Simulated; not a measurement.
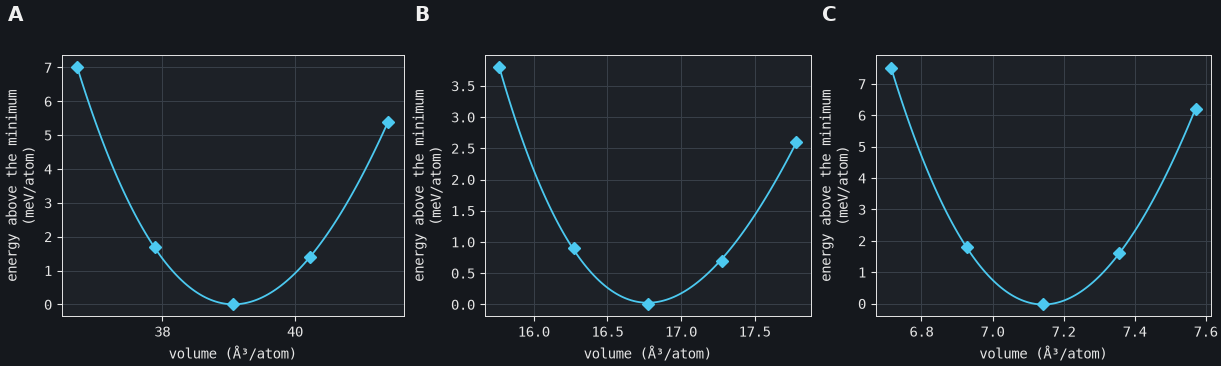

Each panel shows the energy above the minimum against volume for one of these solids: CsAu, Pm-3m (No. 221); CsHSO₃, R3m (No. 160); Mg₂FeH₆, Fm-3m (No. 225).

Computed with an electronic-structure code: third-order Birch-Murnaghan fit to density functional energies at scaled volumes of the given relaxed cell, shape and atoms relaxed at each volume (as far as symmetry leaves them free); energies count from the fitted minimum; plane waves with PAW datasets, Γ-centred k mesh. Level: r2SCAN, no spin polarisation.

Question: Which panel belongs to which solid?

Answer: A is CsAu (energy above the minimum from 0.0 meV/atom to 7.0 meV/atom, V0 39.07 Å³/atom, B0 14 GPa); B is CsHSO₃ (energy above the minimum from 0.0 meV/atom to 3.8 meV/atom, V0 16.77 Å³/atom, B0 16.4 GPa); C is Mg₂FeH₆ (energy above the minimum from 0.0 meV/atom to 7.5 meV/atom, V0 7.143 Å³/atom, B0 85.3 GPa).

For CsHSO₃, limits of the calculation: pressure derivative unusual.

For Mg₂FeH₆, limits of the calculation: run without spin, though Fe often carries a moment.

Run times: 15 of the runs behind this (inputs of 2 to 9 atoms) took 10 s to 5 min of wall time each (median 46 s), on 1 to 2 threads of AMD EPYC (Zen 3) or Intel Xeon at 2.5 GHz (Skylake/Cascade Lake). The hosts were shared, so the times are rough. The program was a development build.
